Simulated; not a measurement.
# Geometry relaxation of TaN (part 2 of 3)

The same run, continued: TaN (slab, 12 atoms in the cell); DFT PBEsol, scalar-relativistic, plane waves, PAW, no spin polarisation; cutoff 420 eV, 10×6×1 k-mesh, Gaussian smearing of 0.1 eV. The structure derives from an entry of the Crystallography Open Database. The input holds or restrains some coordinates. It belongs to a series of runs on one base structure; here: clean slab, lower half held.

Geometry of the input (Å; fractional positions):
```
2.8960  0.0000  0.0000
0.0000  5.1789  0.0000
0.0000  0.0000  25.0137
N  0.0000  0.3033  0.3398
Ta 0.5000  0.0000  0.3506
Ta 0.0000  0.5000  0.4103
N  0.0000  0.8934  0.4103
Ta 0.5000  0.0000  0.4701
N  0.0000  0.3033  0.4809
N  0.0000  0.8033  0.5191
Ta 0.5000  0.5000  0.5299
Ta 0.0000  0.0000  0.5897
N  0.0000  0.3934  0.5897
Ta 0.5000  0.5000  0.6494
N  0.0000  0.8033  0.6602
```

**Log, continued**
```
SCF iter   1: F=—  HF=-61118.716810 eV  |F-HF|=—  |Δ(HF+E_count)|=         —  Δρ=3.67e-3  dr2=1.62e-1  ethr=5.69e-4  p=0.008 e·Å  D=4.05e-3 V/Å  ΔV_dip=-0.10 eV  dr2_dipole=4.82e-2  V_vac-E_F(+/−)=4.56/4.66 eV  ⟨swp⟩=3.4  Hψ=2968  notcnv=0  defer=110
efield: sawtooth ramp at fractional position 0.9800 (handed on by an earlier solve), width 0.0400; the density the first Hamiltonian is built on has a dipole p = 0.008 e·Å; the dipole correction subtracts the counter field D = 4.05e-3 V/Å, which shifts the + side's vacuum level by -0.10 eV against the − side's; the planar-averaged density in the ramp window peaks in size at 4.2e-6 e/Å³
preconditioner: auto → LDOS  [metal: Δε(μ)=0.058 eV  Ē_g=8.537 eV  σ=0.100 eV  W_gap=0.31  n_scr=52 (ndim 8)  ℏωp=14.8 eV  f_vac=0.563  D(μ)=6.41/eV (n_scr^D=34)  β→1.0]
SCF iter   2: F=—  HF=-61118.704666 eV  |F-HF|=—  |Δ(HF+E_count)|=   1.21e-2  Δρ=2.08e-3  dr2=4.19e-2  ethr=1.50e-4  p=0.001 e·Å  D=4.00e-4 V/Å  ΔV_dip=-0.01 eV  dr2_dipole=9.00e-3  V_vac-E_F(+/−)=4.65/4.66 eV  ⟨swp⟩=2.5  Hψ=2570  notcnv=0  defer=108
SCF iter   3: F=—  HF=-61118.698096 eV  |F-HF|=—  |Δ(HF+E_count)|=   6.57e-3  Δρ=5.81e-4  dr2=2.63e-3  ethr=3.88e-5  p=0.006 e·Å  D=2.95e-3 V/Å  ΔV_dip=-0.07 eV  dr2_dipole=1.07e-6  V_vac-E_F(+/−)=4.59/4.66 eV  ⟨swp⟩=3.0  Hψ=2838  notcnv=0  defer=108
SCF iter   4: F=—  HF=-61118.697662 eV  |F-HF|=—  |Δ(HF+E_count)|=   4.35e-4  Δρ=1.50e-4  dr2=1.03e-4  ethr=2.44e-6  p=0.006 e·Å  D=2.79e-3 V/Å  ΔV_dip=-0.07 eV  dr2_dipole=1.42e-5  V_vac-E_F(+/−)=4.59/4.66 eV  ⟨swp⟩=2.7  Hψ=2809  notcnv=0  defer=108
SCF iter   5: F=—  HF=-61118.697694 eV  |F-HF|=—  |Δ(HF+E_count)|=   3.23e-5  Δρ=7.25e-5  dr2=3.73e-5  ethr=9.52e-8  p=0.006 e·Å  D=3.11e-3 V/Å  ΔV_dip=-0.08 eV  dr2_dipole=1.18e-5  V_vac-E_F(+/−)=4.59/4.66 eV  ⟨swp⟩=2.8  Hψ=2696  notcnv=0  defer=108
SCF iter   6: F=-61118.697696 eV  HF=-61118.697700 eV  |F-HF|=3.70e-6  |Δ(HF+E_count)|=   6.15e-6  Δρ=2.61e-5  dr2=4.91e-6  ethr=1.17e-8  p=0.007 e·Å  D=3.29e-3 V/Å  ΔV_dip=-0.08 eV  dr2_dipole=2.06e-6  V_vac-E_F(+/−)=4.58/4.66 eV  ⟨swp⟩=15.4  Hψ=9375  notcnv=0
SCF 4 converged in 6 iterations: F = -61118.697696 eV  dr2 = 4.91e-6
relax step   4: F+E_penalty+E_count = -61118.69769645 eV  Δ(F+E_penalty+E_count) = -2.048e-2 eV  max|allowed force component| = 2.893e-1 eV/Å  Δτ_max = 0.0709 Å  (6 SCF iters, dr2 threshold 1.27e-5 eV, accepted)
SCF iter   1: F=—  HF=-61118.732901 eV  |F-HF|=—  |Δ(HF+E_count)|=         —  Δρ=4.44e-3  dr2=1.21e-1  ethr=2.93e-3  p=0.007 e·Å  D=3.29e-3 V/Å  ΔV_dip=-0.08 eV  dr2_dipole=1.51e-2  V_vac-E_F(+/−)=4.58/4.67 eV  ⟨swp⟩=3.5  Hψ=3056  notcnv=0  defer=101
efield: sawtooth ramp at fractional position 0.9800 (handed on by an earlier solve), width 0.0400; the density the first Hamiltonian is built on has a dipole p = 0.007 e·Å; the dipole correction subtracts the counter field D = 3.29e-3 V/Å, which shifts the + side's vacuum level by -0.08 eV against the − side's; the planar-averaged density in the ramp window peaks in size at 3.6e-6 e/Å³
preconditioner: auto → LDOS  [metal: Δε(μ)=0.062 eV  Ē_g=8.533 eV  σ=0.100 eV  W_gap=0.32  n_scr=52 (ndim 8)  ℏωp=14.8 eV  f_vac=0.563  D(μ)=6.29/eV (n_scr^D=30)  β→1.0]
SCF iter   2: F=—  HF=-61118.714881 eV  |F-HF|=—  |Δ(HF+E_count)|=   1.80e-2  Δρ=2.35e-3  dr2=4.33e-2  ethr=1.12e-4  p=-0.005 e·Å  D=-2.38e-3 V/Å  ΔV_dip=0.06 eV  dr2_dipole=8.04e-3  V_vac-E_F(+/−)=4.73/4.67 eV  ⟨swp⟩=2.9  Hψ=3116  notcnv=0  defer=105
SCF iter   3: F=—  HF=-61118.706721 eV  |F-HF|=—  |Δ(HF+E_count)|=   8.16e-3  Δρ=5.55e-4  dr2=2.40e-3  ethr=4.01e-5  p=0.002 e·Å  D=9.09e-4 V/Å  ΔV_dip=-0.02 eV  dr2_dipole=8.62e-5  V_vac-E_F(+/−)=4.65/4.68 eV  ⟨swp⟩=2.4  Hψ=2497  notcnv=0  defer=105
SCF iter   4: F=—  HF=-61118.706339 eV  |F-HF|=—  |Δ(HF+E_count)|=   3.82e-4  Δρ=1.80e-4  dr2=2.50e-4  ethr=2.22e-6  p=0.002 e·Å  D=7.38e-4 V/Å  ΔV_dip=-0.02 eV  dr2_dipole=5.58e-5  V_vac-E_F(+/−)=4.66/4.68 eV  ⟨swp⟩=3.0  Hψ=3056  notcnv=0  defer=105
SCF iter   5: F=—  HF=-61118.706357 eV  |F-HF|=—  |Δ(HF+E_count)|=   1.83e-5  Δρ=8.35e-5  dr2=5.49e-5  ethr=2.31e-7  p=0.002 e·Å  D=1.02e-3 V/Å  ΔV_dip=-0.03 eV  dr2_dipole=1.84e-5  V_vac-E_F(+/−)=4.65/4.68 eV  ⟨swp⟩=2.2  Hψ=2341  notcnv=0  defer=103
SCF iter   6: F=-61118.706358 eV  HF=-61118.706363 eV  |F-HF|=5.37e-6  |Δ(HF+E_count)|=   6.06e-6  Δρ=3.02e-5  dr2=7.12e-6  ethr=1.03e-8  p=0.002 e·Å  D=1.18e-3 V/Å  ΔV_dip=-0.03 eV  dr2_dipole=2.96e-6  V_vac-E_F(+/−)=4.65/4.68 eV  ⟨swp⟩=16.6  Hψ=9613  notcnv=0
SCF 5 converged in 6 iterations: F = -61118.706358 eV  dr2 = 7.12e-6
relax step   5: F+E_penalty+E_count = -61118.70635788 eV  Δ(F+E_penalty+E_count) = -8.661e-3 eV  max|allowed force component| = 1.634e-1 eV/Å  Δτ_max = 0.0830 Å  (6 SCF iters, dr2 threshold 1.11e-5 eV, accepted)
SCF iter   1: F=—  HF=-61118.709053 eV  |F-HF|=—  |Δ(HF+E_count)|=         —  Δρ=9.93e-4  dr2=5.33e-3  ethr=6.18e-5  p=0.002 e·Å  D=1.18e-3 V/Å  ΔV_dip=-0.03 eV  dr2_dipole=1.40e-4  V_vac-E_F(+/−)=4.65/4.68 eV  ⟨swp⟩=2.0  Hψ=2869  notcnv=0  defer=81
efield: sawtooth ramp at fractional position 0.9800 (handed on by an earlier solve), width 0.0400; the density the first Hamiltonian is built on has a dipole p = 0.002 e·Å; the dipole correction subtracts the counter field D = 1.18e-3 V/Å, which shifts the + side's vacuum level by -0.03 eV against the − side's; the planar-averaged density in the ramp window peaks in size at 3.3e-6 e/Å³
preconditioner: auto → LDOS  [metal: Δε(μ)=0.017 eV  Ē_g=8.533 eV  σ=0.100 eV  W_gap=0.09  n_scr=52 (ndim 8)  ℏωp=14.8 eV  f_vac=0.563  D(μ)=6.23/eV (n_scr^D=30)  β→1.0]
SCF iter   2: F=—  HF=-61118.708525 eV  |F-HF|=—  |Δ(HF+E_count)|=   5.28e-4  Δρ=6.01e-4  dr2=3.08e-3  ethr=4.94e-6  p=0.003 e·Å  D=1.47e-3 V/Å  ΔV_dip=-0.04 eV  dr2_dipole=6.93e-5  V_vac-E_F(+/−)=4.64/4.68 eV  ⟨swp⟩=2.8  Hψ=2630  notcnv=0  defer=86
SCF iter   3: F=—  HF=-61118.708009 eV  |F-HF|=—  |Δ(HF+E_count)|=   5.16e-4  Δρ=1.42e-4  dr2=1.45e-4  ethr=2.85e-6  p=0.004 e·Å  D=1.75e-3 V/Å  ΔV_dip=-0.04 eV  dr2_dipole=6.84e-8  V_vac-E_F(+/−)=4.64/4.68 eV  ⟨swp⟩=2.0  Hψ=2170  notcnv=0  defer=86
SCF iter   4: F=-61118.707985 eV  HF=-61118.707989 eV  |F-HF|=4.03e-6  |Δ(HF+E_count)|=   2.03e-5  Δρ=4.04e-5  dr2=8.40e-6  ethr=7.88e-9  p=0.004 e·Å  D=1.80e-3 V/Å  ΔV_dip=-0.04 eV  dr2_dipole=4.94e-9  V_vac-E_F(+/−)=4.64/4.68 eV  ⟨swp⟩=13.4  Hψ=10185  notcnv=0
SCF 6 converged in 4 iterations: F = -61118.707985 eV  dr2 = 8.40e-6
relax step   6: F+E_penalty+E_count = -61118.70798516 eV  Δ(F+E_penalty+E_count) = -1.627e-3 eV  max|allowed force component| = 4.754e-2 eV/Å  Δτ_max = 0.0193 Å  (4 SCF iters, dr2 threshold 8.51e-6 eV, accepted)
SCF iter   1: F=—  HF=-61118.708105 eV  |F-HF|=—  |Δ(HF+E_count)|=         —  Δρ=2.35e-4  dr2=3.74e-4  ethr=2.27e-6  p=0.004 e·Å  D=1.80e-3 V/Å  ΔV_dip=-0.04 eV  dr2_dipole=8.58e-5  V_vac-E_F(+/−)=4.64/4.68 eV  ⟨swp⟩=2.0  Hψ=2715  notcnv=0
efield: sawtooth ramp at fractional position 0.9800 (handed on by an earlier solve), width 0.0400; the density the first Hamiltonian is built on has a dipole p = 0.004 e·Å; the dipole correction subtracts the counter field D = 1.80e-3 V/Å, which shifts the + side's vacuum level by -0.04 eV against the − side's; the planar-averaged density in the ramp window peaks in size at 3.4e-6 e/Å³
preconditioner: auto → LDOS  [metal: Δε(μ)=0.015 eV  Ē_g=8.535 eV  σ=0.100 eV  W_gap=0.09  n_scr=52 (ndim 8)  ℏωp=14.8 eV  f_vac=0.563  D(μ)=6.29/eV (n_scr^D=30)  β→1.0]
SCF iter   2: F=—  HF=-61118.708087 eV  |F-HF|=—  |Δ(HF+E_count)|=   1.79e-5  Δρ=1.29e-4  dr2=1.15e-4  ethr=3.46e-7  p=0.004 e·Å  D=1.79e-3 V/Å  ΔV_dip=-0.04 eV  dr2_dipole=7.95e-7  V_vac-E_F(+/−)=4.64/4.68 eV  ⟨swp⟩=2.3  Hψ=2525  notcnv=0
SCF iter   3: F=—  HF=-61118.708073 eV  |F-HF|=—  |Δ(HF+E_count)|=   1.45e-5  Δρ=5.37e-5  dr2=1.73e-5  ethr=1.06e-7  p=0.004 e·Å  D=1.75e-3 V/Å  ΔV_dip=-0.04 eV  dr2_dipole=6.30e-7  V_vac-E_F(+/−)=4.64/4.68 eV  ⟨swp⟩=2.1  Hψ=2204  notcnv=0
SCF iter   4: F=—  HF=-61118.708136 eV  |F-HF|=—  |Δ(HF+E_count)|=   6.28e-5  Δρ=9.69e-6  dr2=9.74e-7  ethr=1.60e-8  p=0.004 e·Å  D=1.74e-3 V/Å  ΔV_dip=-0.04 eV  dr2_dipole=1.63e-7  V_vac-E_F(+/−)=4.64/4.68 eV  ⟨swp⟩=2.9  Hψ=2294  notcnv=0
SCF iter   5: F=—  HF=-61118.708136 eV  |F-HF|=—  |Δ(HF+E_count)|=   8.10e-8  Δρ=5.46e-6  dr2=1.47e-7  ethr=9.02e-10  p=0.004 e·Å  D=1.73e-3 V/Å  ΔV_dip=-0.04 eV  dr2_dipole=1.57e-8  V_vac-E_F(+/−)=4.64/4.68 eV  ⟨swp⟩=2.2  Hψ=2097  notcnv=0
SCF iter   6: F=-61118.708136 eV  HF=-61118.708136 eV  |F-HF|=4.32e-8  |Δ(HF+E_count)|=   7.63e-8  Δρ=2.93e-6  dr2=3.25e-8  ethr=9.26e-11  p=0.004 e·Å  D=1.72e-3 V/Å  ΔV_dip=-0.04 eV  dr2_dipole=2.84e-9  V_vac-E_F(+/−)=4.64/4.68 eV  ⟨swp⟩=12.4  Hψ=7591  notcnv=0
SCF 7 converged in 6 iterations: F = -61118.708136 eV  dr2 = 3.25e-8
relax step   7: F+E_penalty+E_count = -61118.70813576 eV  Δ(F+E_penalty+E_count) = -1.506e-4 eV  max|allowed force component| = 8.384e-3 eV/Å  Δτ_max = 0.0040 Å  (6 SCF iters, accepted)
```

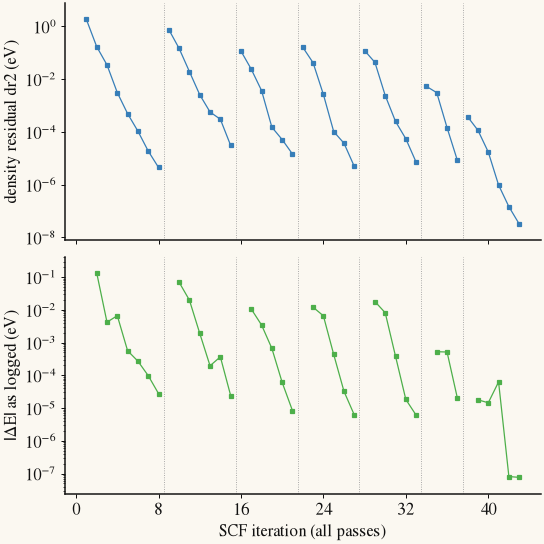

Figure 1. Convergence of the self-consistent field: density residual dr2 and size of the energy change against the SCF iteration. The dotted lines part the SCF passes of the relaxation: geometry steps, rejected trials and re-solves on a re-selected basis. The 7 passes take 4 to 8 iterations each, 43 in all.

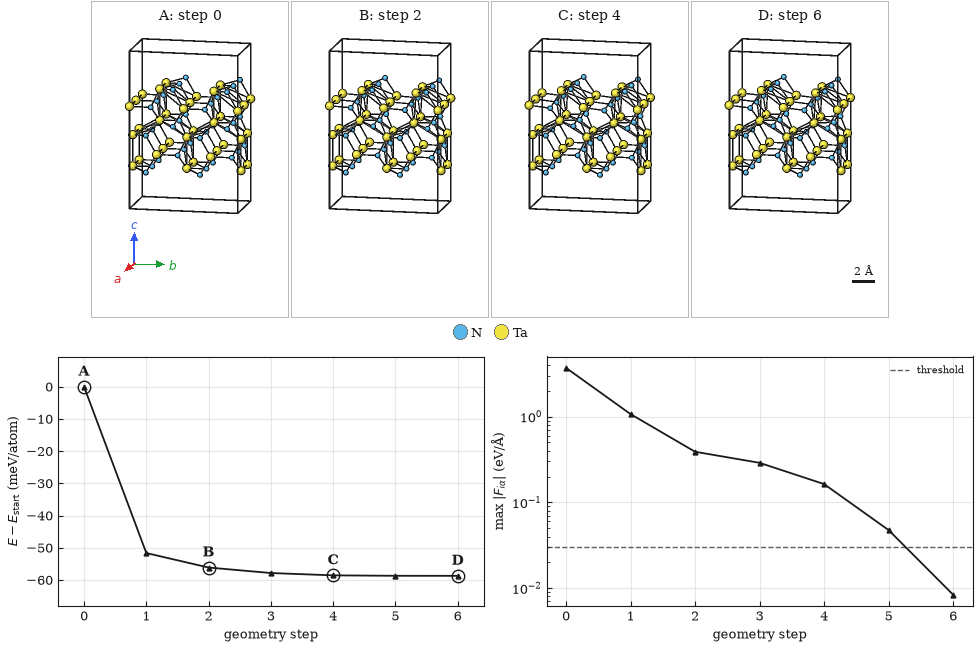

Figure 2. Frames of the restrained relaxation (ball-and-stick view of the 2 × 2 repeat of the cell, with the vacuum cut short, seen slightly off an axis) above the curves, on which the letters mark them (the first geometry is step 0 here and step 1 in the log).

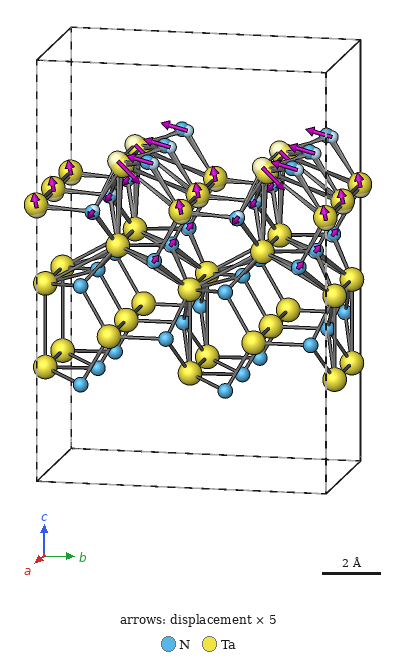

Figure 3. Start (faint) and end (solid) with the displacements as pink arrows, magnified 5 times (ball-and-stick view of the 2 × 2 repeat of the cell, with the vacuum cut short, seen slightly off an axis). The energy falls by 58.7 meV per atom in 6 geometry steps. The largest force component left free by the constraints goes from 3.7 to 0.0084 eV/Å. The atom that moves furthest is Ta11 (0.23 Å). By element the largest moves are Ta 0.23 Å, N 0.20 Å. The cell doesn't change. Among the contacts that change: Ta9–Ta11 3.322 → 3.061 Å, Ta11–N12 2.153 → 1.949 Å, Ta8–Ta11 2.990 → 2.864 Å, Ta9–N12 2.037 → 2.076 Å. Among the angles that change: Ta11–N12–Ta11 84.5° → 96.0°, Ta8–N10–Ta11 150.3° → 143.1°, Ta9–N12–Ta11 104.9° → 99.0°. (Atoms are counted from 1 in the order of the input.)

```
SCF converged after 6 iterations
Free energy (F): -61118.708136 eV
Harris-Foulkes:  -61118.708136 eV  (|F-HF|=4.32e-8)
Internal energy: -61118.676679 eV  (E = F + TS)
E sigma→0 (E₀):  -61118.692407 eV
Entropy (-TS):   -0.031457 eV (-2.621 meV/atom)
Fermi energy:    3.896784 eV
Dipole field:    D = 0.001772 V/Å  (p = 0.003674 e·Å, saw-weighted, corrected)
Work function:   Φ+ = 4.6363 eV   Φ− = 4.6806 eV
Levels:          The Fermi level and band energies are counted from a zero that moves with the ramp; work functions are not
--- Per-component energies (eV) ---
  E_band       = -2046.486239
  E_kinetic    = 2979.621907
  E_local      = -124586.885368  (includes V_loc(G=0)·N_el)
  E_nonlocal   = 379.744246
  E_hartree    = 60833.028123
  E_xc         = -1657.462405
  E_vxc        = -1676.695414  (∫ρ·V_xc dr)
  E_paw        = -50371.461834  (= ΣΔE_a)
  E_vpaw       = -808.341260  (= ΣTr[D̂ρ^β])
  E_aug_tail   = 0.001526  (compensation charges beyond the density's cutoff)
  E_efield     = 0.000003  (sawtooth field / dipole correction)
  E_vefield    = 0.001335  (∫n·V_field dr)
  E_ewald      = 51303.286651
  E_core_change = 1.450472  (= ΣΔE_core)
  E_smearing   = -0.031457  (= −TS)
  E_closure    = -0.000000  (closes the sum)
  Σ components = -61118.708136   (vs F -61118.708136, Δ=0.00e0)
--- Forces (eV/Å), atoms counted from 1 ---
  atom   1  N      0.00000000    -2.28492015     1.30175371
  atom   2  Ta     0.00000000     3.63709008     1.02286651
  atom   3  Ta     0.00000000    -0.66609908    -1.87955457
  atom   4  N      0.00000000    -0.48043332    -0.30761260
  atom   5  Ta     0.00000000    -0.11742702     0.13309500
  atom   6  N      0.00000000    -0.09116789    -0.26281091
  atom   7  N      0.00000000    -0.00265317    -0.00239502
  atom   8  Ta     0.00000000     0.00616306    -0.00704602
  atom   9  Ta     0.00000000     0.00129669    -0.00441389
  atom  10  N      0.00000000     0.00221352    -0.00258496
  atom  11  Ta     0.00000000    -0.00767265     0.00838392
  atom  12  N      0.00000000     0.00361511     0.00025496
  max |Σ_I F_I| component: 6.39e-5 eV/Å
--- Band table (eV; the first three rows and the last of 24) ---
```

Cost: a run of the PBEsol relaxation behind this (12 atoms in its input) needed 3.6 min of wall time on 2 threads of Intel Xeon Platinum 8488C (Sapphire Rapids), with a peak memory of 0.88 GiB. Command: `dft run input.yaml --threads 2 --pin off --max-ram 5120MiB --backend cpu --events-out ev --progress --plain --runs-dir out`. The host was shared, and the program was a development build.
